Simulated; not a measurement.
Band-structure calculation, with input and output: MoSe2 (part 2 of 2)

Continued. System: MoSe2 (3 atoms in the cell). Method: DFT r2SCAN, scalar-relativistic, plane waves, PAW, spin-polarised; cutoff 500 eV, 12×12×12 k-mesh, Gaussian smearing of 0.02 eV, collinear spins. The structure derives from an entry of the Crystallography Open Database.

Geometry of the input (Å; fractional positions):
```
1.6413  0.9476  6.3303
-1.6413  0.9476  6.3303
0.0000  -1.8953  6.3303
Mo 0.3332  0.3332  0.3332
Se 0.7545  0.7545  0.7545
Se 0.5786  0.5786  0.5786
```

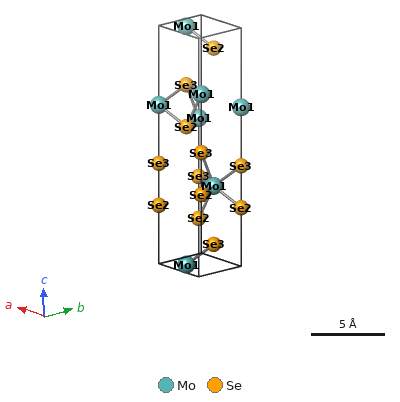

Figure 1. The structure (ball-and-stick view of the cell 3 times as large as that of the calculation, set on its symmetry axes, seen at an oblique angle; atoms are numbered from 1 in the order of the input).

Log, continued:
```
SCF iter   1: F=—  HF=-15926.528914 eV  |F-HF|=—  |Δ(HF+E_count)|=         —  Δρ=3.99e-2 (↑3.99e-2 ↓2.61e-2)  dr2=3.03e0  dr2_τ=4.81e-2  dr2_m=1.05e-1  M=0.002 μB ∫|m|=0.619 μB  β_m=0.30  ethr=3.10e-3  ⟨swp⟩=6.1  Hψ=46713  notcnv=0
Mixer restart at iter 1: flushing history
preconditioner: auto → Resta (q_TF=auto, 2.617 Å⁻¹)  ε∞=4.5  [insulator: Δε(μ)=0.109 eV  Ē_g=11.002 eV  σ=0.020 eV  W_gap=0.54  n_scr=22 (ndim 8)  ℏωp=20.5 eV  f_vac=0.011  D(μ)=0.12/eV (n_scr^D=0)  ε∞_Penn≈4.5]
spin=Collinear: Resta preconditioning applied to the charge; magnetization (m = ρ↑ − ρ↓) channel mixes plain (no charge-response kernel on spin).
SCF iter   2: F=—  HF=-15926.115635 eV  |F-HF|=—  |Δ(HF+E_count)|=   4.13e-1  Δρ=2.58e-2 (↑2.58e-2 ↓1.68e-2)  dr2=1.05e0  dr2_τ=8.77e-3  dr2_m=5.67e-2  M=0.000 μB ∫|m|=0.561 μB  β_m=0.30  ethr=3.10e-3  ⟨swp⟩=2.1  Hψ=16726  notcnv=0  defer=1065  κ⁻¹=1.0e0(r=1)
SCF iter   3: F=—  HF=-15925.949558 eV  |F-HF|=—  |Δ(HF+E_count)|=   1.66e-1  Δρ=9.65e-3 (↑9.65e-3 ↓8.87e-3)  dr2=1.74e-1  dr2_τ=1.55e-3  dr2_m=1.50e-2  M=0.000 μB ∫|m|=0.434 μB  β_m=0.30  ethr=2.28e-3  ⟨swp⟩=2.0  Hψ=16751  notcnv=0  defer=1065  κ⁻¹=4.5e-2(r=2)
SCF iter   4: F=—  HF=-15926.017809 eV  |F-HF|=—  |Δ(HF+E_count)|=         —  Δρ=8.26e-3 (↑7.86e-3 ↓8.26e-3)  dr2=9.39e-2  dr2_τ=1.16e-3  dr2_m=2.14e-2  M=0.000 μB ∫|m|=0.184 μB  β_m=0.30  ethr=3.79e-4  ⟨swp⟩=2.0  Hψ=15799  notcnv=0  defer=1083
Mixer restart at iter 4: flushing history
SCF iter   5: F=—  HF=-15926.022605 eV  |F-HF|=—  |Δ(HF+E_count)|=   4.80e-3  Δρ=6.19e-3 (↑6.19e-3 ↓6.14e-3)  dr2=4.91e-2  dr2_τ=2.82e-4  dr2_m=1.26e-2  M=0.000 μB ∫|m|=0.151 μB  β_m=0.30  ethr=2.04e-4  ⟨swp⟩=2.0  Hψ=12737  notcnv=0  defer=1083  κ⁻¹=1.0e0(r=1)
SCF iter   6: F=—  HF=-15926.032404 eV  |F-HF|=—  |Δ(HF+E_count)|=   9.80e-3  Δρ=2.05e-3 (↑2.05e-3 ↓1.31e-3)  dr2=3.62e-3  dr2_τ=1.65e-5  dr2_m=8.37e-4  M=0.000 μB ∫|m|=0.059 μB  β_m=0.30  ethr=1.07e-4  ⟨swp⟩=2.0  Hψ=15319  notcnv=0  defer=1085  κ⁻¹=7.6e-3(r=2)
SCF iter   7: F=—  HF=-15926.033876 eV  |F-HF|=—  |Δ(HF+E_count)|=   1.47e-3  Δρ=1.17e-3 (↑1.17e-3 ↓7.36e-4)  dr2=1.41e-3  dr2_τ=6.15e-6  dr2_m=2.62e-4  M=0.000 μB ∫|m|=0.037 μB  β_m=0.30  ethr=7.86e-6  ⟨swp⟩=2.4  Hψ=17919  notcnv=0  defer=1082  κ⁻¹=5.2e-3(r=3)
SCF iter   8: F=—  HF=-15926.034948 eV  |F-HF|=—  |Δ(HF+E_count)|=   1.07e-3  Δρ=2.73e-4 (↑2.73e-4 ↓2.07e-4)  dr2=6.54e-5  dr2_τ=7.19e-7  dr2_m=1.19e-5  M=0.000 μB ∫|m|=0.009 μB  β_m=0.30  ethr=3.06e-6  ⟨swp⟩=2.0  Hψ=18952  notcnv=0  defer=1082  κ⁻¹=6.0e-5(r=4)
SCF iter   9: F=—  HF=-15926.034979 eV  |F-HF|=—  |Δ(HF+E_count)|=   3.11e-5  Δρ=1.22e-4 (↑1.22e-4 ↓1.02e-4)  dr2=1.67e-5  dr2_τ=4.41e-7  dr2_m=1.18e-6  M=0.000 μB ∫|m|=0.003 μB  β_m=0.30  ethr=1.42e-7  ⟨swp⟩=2.0  Hψ=19656  notcnv=0  defer=1082  κ⁻¹=3.1e-5(r=5)
SCF iter  10: F=—  HF=-15926.035007 eV  |F-HF|=—  |Δ(HF+E_count)|=   2.78e-5  Δρ=5.25e-5 (↑5.25e-5 ↓5.15e-5)  dr2=4.26e-6  dr2_τ=4.72e-8  dr2_m=3.20e-7  M=0.000 μB ∫|m|=0.001 μB  β_m=0.30  ethr=3.62e-8  ⟨swp⟩=2.0  Hψ=15716  notcnv=0  defer=1082  κ⁻¹=2.7e-5(r=6)
SCF iter  11: F=—  HF=-15926.035011 eV  |F-HF|=—  |Δ(HF+E_count)|=   4.32e-6  Δρ=3.16e-5 (↑3.08e-5 ↓3.16e-5)  dr2=1.19e-6  dr2_τ=2.23e-8  dr2_m=7.82e-8  M=0.000 μB ∫|m|=0.001 μB  β_m=0.30  ethr=9.26e-9  ⟨swp⟩=2.0  Hψ=19656  notcnv=0  defer=1082  κ⁻¹=4.2e-6(r=7)
SCF iter  12: F=—  HF=-15926.035012 eV  |F-HF|=—  |Δ(HF+E_count)|=   1.71e-7  Δρ=1.82e-5 (↑1.73e-5 ↓1.82e-5)  dr2=5.50e-7  dr2_τ=7.92e-9  dr2_m=1.57e-8  M=0.000 μB ∫|m|=0.000 μB  β_m=0.30  ethr=2.58e-9  ⟨swp⟩=2.0  Hψ=19654  notcnv=0  defer=1082  κ⁻¹=1.2e-6(r=8)
SCF iter  13: F=—  HF=-15926.035012 eV  |F-HF|=—  |Δ(HF+E_count)|=   9.29e-8  Δρ=4.10e-6 (↑4.10e-6 ↓3.58e-6)  dr2=2.47e-8  dr2_τ=9.07e-10  dr2_m=1.05e-9  M=0.000 μB ∫|m|=0.000 μB  β_m=0.30  ethr=1.19e-9  ⟨swp⟩=2.0  Hψ=14742  notcnv=0  defer=1082  κ⁻¹=1.2e-7(r=8)
SCF iter  14: F=—  HF=-15926.035012 eV  |F-HF|=—  |Δ(HF+E_count)|=   2.61e-8  Δρ=3.11e-6 (↑3.11e-6 ↓2.80e-6)  dr2=8.73e-9  dr2_τ=2.03e-10  dr2_m=1.08e-9  M=0.000 μB ∫|m|=0.000 μB  β_m=0.30  ethr=5.37e-11  ⟨swp⟩=2.6  Hψ=18560  notcnv=0  defer=1082  κ⁻¹=2.7e-7(r=8)
SCF iter  15: F=—  HF=-15926.035012 eV  |F-HF|=—  |Δ(HF+E_count)|=   2.73e-8  Δρ=8.31e-7 (↑8.31e-7 ↓6.35e-7)  dr2=1.16e-9  dr2_τ=9.09e-11  dr2_m=6.13e-11  M=0.000 μB ∫|m|=0.000 μB  β_m=0.30  ethr=1.90e-11  ⟨swp⟩=2.0  Hψ=20034  notcnv=0  defer=1082  κ⁻¹=5.9e-8(r=8)
SCF iter  16: F=-15926.035012 eV  HF=-15926.035012 eV  |F-HF|=2.28e-9  |Δ(HF+E_count)|=  1.09e-11  Δρ=8.27e-7 (↑6.30e-7 ↓8.27e-7)  dr2=1.75e-9  dr2_τ=2.06e-11  dr2_m=1.59e-11  M=0.000 μB ∫|m|=0.000 μB  ethr=2.53e-12  ⟨swp⟩=10.8  Hψ=66923  notcnv=0
SCF 1 converged in 16 iterations: F = -15926.035012 eV  dr2 = 1.75e-9
  greatest PAW one-centre occupation: 1.000 electrons in one spin orbital (limit 2), on the Se atom at site 1 (counted from 0), in its partial waves of l = 2
WARN: the starting moments were not kept: the SCF closed with an absolute magnetisation of 1.1e-5 μB, where they sum to 1 μB in size (1 site). That is at most 0.1 of that sum. Measured as dr2_m measures the in/out step, that magnetisation stands 1.5e-11 eV from none, at or under the dr2_threshold of 1.0e-7 eV: it is no larger than a step whose dr2_m would equal this threshold. The system may hold no moment; this SCF shows only that its start led to no more than that. To try another start: raise the starting moments (crystal.atoms[].spin, magnetization.per_species, magnetization.initial_magnetization, or on a non-collinear deck that types none of these the spinor_matrix: blocks that start its atoms; where the total moment is fixed, keep their sum and leave initial_magnetization as it is; typed ones take the place of any that the run laid by itself, positive ones on a crystal's lanthanoids without a Hubbard term where scf.initial_density.shell_occupations: [] is typed) or, if the notice of its spin-set hold's release reads "site moments contracting" or "site moments show no strong build", lengthen the hold (scf.mixing.spin_hold: { on: { confirm: 4 } }). Each may lead to a state that holds a moment. A second SCF, from the converged charge density, with the starting moments and any scf.initial_density.shell_occupations laid on it anew, would have followed, and was not run: the deck does not ask for one (magnetization.retry_lost_moments is false, the default). To let it run, set magnetization.retry_lost_moments: true and run the deck again, where that key's refused combinations let it; where memory then withholds it, that run's warning says so.
this state was not tested for a lower state beside it, because the mixer in use, unlike msr1, does not test its closes by its own steps (another_mixer; see scf.mixing.algorithm and scf.lower_state_search)
NSCF: frozen V_eff on 101 k-points
NSCF: frozen V_eff on 580 k-points
SCF converged after 16 iterations
Magnetization: 0.0000 μB (23.0000 up, 23.0000 down)
Absolute magnetization: 0.0000 μB (∫|ρ↑−ρ↓|, with the PAW one-centre terms)
Spin contamination: 0.0000 ħ² per cell (⟨S²⟩ above its minimum at these occupations)
Per-site moments (μB) at R_I (Å): [(4.527288066878358e-6, 1.0419141838692374), (-1.4256101521695097e-6, 1.0425085360376978), (-1.4738106652321878e-6, 1.0419141838692374)]
Free energy (F): -15926.035012 eV
Harris-Foulkes:  -15926.035012 eV  (|F-HF|=2.28e-9)
Internal energy: -15926.035012 eV  (E = F + TS)
E sigma→0 (E₀):  -15926.035012 eV
Fermi energy:    13.262171 eV
--- Per-component energies (eV) ---
  E_band       = -834.368131
  E_kinetic    = 679.843892
  E_local      = -5696.653615  (includes V_loc(G=0)·N_el)
  E_nonlocal   = -1047.487102
  E_hartree    = 2701.572862
  E_xc         = -376.415449
  E_vxc        = -469.323034  (∫ρ·V_xc dr)
  E_paw        = -7067.470786  (= ΣΔE_a)
  E_vpaw       = 268.901628  (= ΣTr[D̂ρ^β])
  E_aug_tail   = -0.000407  (compensation charges beyond the density's cutoff)
  E_vtau       = 27.205091  (kinetic-family band-sum trace: ∫τ·v_τ [+ j·A + Jᵃ·Aᵃ] dr)
  E_ewald      = -5115.673663
  E_core_change = -3.750744  (= ΣΔE_core)
  E_smearing   = -0.000000  (= −TS)
  E_closure    = -0.000000  (closes the sum)
  Σ components = -15926.035012   (vs F -15926.035012, Δ=0.00e0)
--- Forces (eV/Å), atoms counted from 1 ---
  atom   1  Mo     0.00000000     0.00000000    -0.00342940
  atom   2  Se     0.00000000     0.00000000    -0.27449934
  atom   3  Se     0.00000000    -0.00000000     0.27792967
  max |Σ_I F_I| component: 9.36e-7 eV/Å
--- Stress (GPa, compression-positive) ---
        3.230499       0.000000       0.000000
        0.000000       3.230499       0.000000
        0.000000       0.000000       1.561142
  P = ⅓ Tr σ = 2.6740 GPa (26.740 kbar)
--- Band table (eV; the first three rows and the last of 378) ---
  k-point 0 ↑: bands = ["-50.4549", "-35.9291", "-35.9291", "-35.9278", "-35.9278", "-35.8951", "-35.8951", "-35.8913", "-35.8913", "-35.8809", "-35.8754", "-23.8794", "-23.6781", "-23.6781", "-2.8296", "-1.2695", "5.8680", "10.0871", "10.0871", "11.0798", "11.0798", "11.5487", "12.0228", "15.2572", "15.2572", "15.6884", "15.6884", "18.7057", "21.3394", "22.0950"]
  k-point 1 ↑: bands = ["-50.4531", "-35.9290", "-35.9287", "-35.9278", "-35.9274", "-35.8952", "-35.8951", "-35.8914", "-35.8913", "-35.8807", "-35.8752", "-23.8750", "-23.6980", "-23.6826", "-2.7245", "-1.2241", "5.9996", "9.8337", "10.1895", "10.6677", "10.9084", "11.5537", "12.1534", "15.1001", "15.2367", "15.3810", "15.5650", "19.2465", "21.8578", "22.1464"]
  k-point 2 ↑: bands = ["-50.4481", "-35.9290", "-35.9278", "-35.9278", "-35.9265", "-35.8955", "-35.8952", "-35.8917", "-35.8915", "-35.8802", "-35.8748", "-23.8629", "-23.7520", "-23.6949", "-2.4226", "-1.0942", "6.3557", "9.1967", "9.8960", "10.4663", "10.5122", "11.5332", "11.9248", "14.4226", "15.1988", "15.2221", "15.7137", "20.1302", "22.0136", "22.4834"]
  k-point 188 ↓: bands = ["-50.4549", "-35.9291", "-35.9291", "-35.9278", "-35.9278", "-35.8952", "-35.8952", "-35.8912", "-35.8912", "-35.8807", "-35.8756", "-23.8795", "-23.6781", "-23.6781", "-2.4300", "-1.8620", "7.2656", "9.0459", "10.0582", "10.0582", "11.1292", "11.1292", "12.8073", "15.4192", "15.4192", "15.4779", "15.4779", "19.1361", "22.0058", "23.6323"]
--- Löwdin populations: 3 sites ---
  site symbol       q [e]    m [muB]
     0     Mo     13.7280     0.0000
     1     Se     16.0569    -0.0000
     2     Se     16.0501    -0.0000
  spilling = 0.003587 (of n_electrons = 46.000000)
--- Bader charges: 3 sites ---
  site symbol  charge [e]  shift [e]    m [muB]
     0     Mo      1.0493     0.0011     0.0000
     1     Se     -0.5259     0.0006     0.0000
     2     Se     -0.5233     0.0006     0.0000
  estimated error of the sums over rays = 3.7e-4 e
```

File bader_charges.tsv:
```
# site	symbol	x_ang	y_ang	z_ang	partial_charge_e	electrons	volume_ang3	relative_density_drop	shared_charge_e	partial_wave_shift_e	spin_moment_mub
# quadrature_error_electrons = 3.7e-4
0	Mo	0.0000	0.0000	6.3268	1.04926	40.95074	13.74	-	1.04926	0.00112	0.00001
1	Se	0.0000	0.0000	14.3290	-0.52594	34.52594	22.70	-	-0.52594	0.00056	-0.00001
2	Se	0.0000	0.0000	10.9874	-0.52332	34.52332	22.64	-	-0.52332	0.00056	-0.00001
```

File populations.tsv:
```
# site	symbol	l	j	q_up	q_dn
# orbitals = lowdin
# n_electrons = 46.000000
# spilling = 0.003587
0	Mo	0_4S	-	0.985580	0.985580
0	Mo	0_5S	-	0.253711	0.253711
0	Mo	1_4P	-	2.997404	2.997404
0	Mo	2_4D	-	2.627297	2.627292
1	Se	0_4S	-	0.906012	0.906012
1	Se	1_4P	-	2.122545	2.122548
1	Se	2_3D	-	4.999886	4.999886
2	Se	0_4S	-	0.905770	0.905770
2	Se	1_4P	-	2.119373	2.119376
2	Se	2_3D	-	4.999909	4.999909
```

Key numbers:

| quantity | value |
| --- | --- |
| outcome | converged |
| space group (tolerance 0.01 Å) | R3m (160) |
| electrons treated | 46 |
| free energy | −15926.0350 eV |
| Fermi energy | 13.262 eV |
| gap on the k-point mesh | 0.91 eV |
| gap on the band path | 0.86 eV |
| net moment of the cell | 0.00 μB |
| integrated absolute moment | 0.00 μB |
| pressure | 2.67 GPa |
| largest force (length of the vector) | 0.278 eV/Å |
| hardware | 1 thread of Arm Neoverse V1, 24 GiB of memory available, shared host |
| wall time | 10 min |
| peak memory | 1.3 GiB |

The electronic state found may not be the lowest one. Warnings of the run: starting moments were lost or changed; no lower state was ruled out.
